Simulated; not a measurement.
System: TiO₂, space group C2/m (No. 12).

The given structure:
```
CELL_PARAMETERS angstrom
6.15358 -1.88347 0.00000
6.15358 1.88347 0.00000
-1.92833 0.00000 6.32897
ATOMIC_POSITIONS crystal
Ti 0.90007 0.90007 0.28960
Ti 0.19529 0.19529 0.28376
Ti 0.09993 0.09993 0.71040
Ti 0.80471 0.80471 0.71624
O 0.36193 0.36193 0.29340
O 0.26349 0.26349 0.65250
O 0.86719 0.86719 0.99529
O 0.73651 0.73651 0.34750
O 0.94165 0.94165 0.63002
O 0.13281 0.13281 0.00471
O 0.63807 0.63807 0.70660
O 0.05835 0.05835 0.36998
```

Computed with an electronic-structure code: plane-wave DFT, no spin polarisation; energies at scaled volumes of the given cell, shape and fractions fixed, counted from the fit's minimum, third-order Birch-Murnaghan fit. Level: r2SCAN.

- k mesh: 8×8×4
- occupations: Fermi–Dirac
- smearing width: 0.05 eV
- potentials: built-in PAW
- wave cutoff: 500 eV
- density cutoff: 2000 eV

Describe the result: the energy and pressure against volume. The volume takes the values 11.49, 11.74, 11.98, 12.23, 12.47, 12.71, 12.96 Å³/atom.

A third-order Birch–Murnaghan fit gives V0 = 11.89 Å³/atom, B0 = 216 GPa and B′ = 4.2. The energy is 9.61 meV/atom at volume 11.49 Å³/atom and 55.52 meV/atom at 12.96 Å³/atom; the lowest computed point is at volume 11.98 Å³/atom (0.44 meV/atom), and no other minimum shows. The pressure falls from 7.93 GPa at volume 11.49 Å³/atom to −15.47 GPa at 12.96 Å³/atom, and changes sign near 11.90 Å³/atom.

```json
{"volume (Å³/atom)": "11.49", "energy (meV/atom)": "9.61", "pressure (GPa)": "7.93"}
{"volume (Å³/atom)": "11.74", "energy (meV/atom)": "1.40", "pressure (GPa)": "2.92"}
{"volume (Å³/atom)": "11.98", "energy (meV/atom)": "0.44", "pressure (GPa)": "-1.58"}
{"volume (Å³/atom)": "12.23", "energy (meV/atom)": "6.01", "pressure (GPa)": "-5.63"}
{"volume (Å³/atom)": "12.47", "energy (meV/atom)": "17.42", "pressure (GPa)": "-9.27"}
{"volume (Å³/atom)": "12.71", "energy (meV/atom)": "34.11", "pressure (GPa)": "-12.54"}
{"volume (Å³/atom)": "12.96", "energy (meV/atom)": "55.52", "pressure (GPa)": "-15.47"}
```

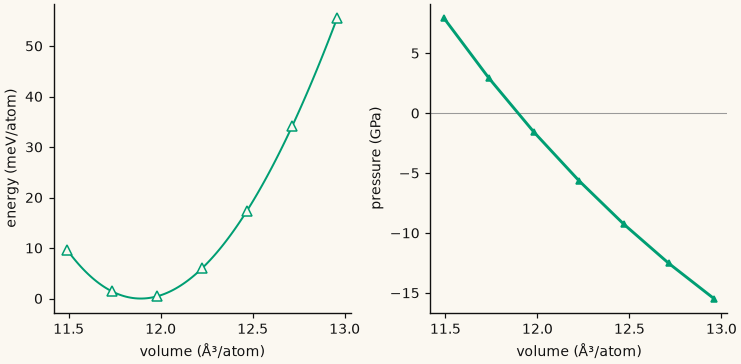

Caveats: the atomic fractions, and in a volume scan the shape, are frozen while scaling, which makes layered, chain and framework solids too stiff.

Timing: the r2SCAN equation of state behind this (12 atoms in its input) needed 4 min (wall time) on 2 threads of AMD EPYC 7B13 (Zen 3). The host was shared with other jobs. The program was a development build.
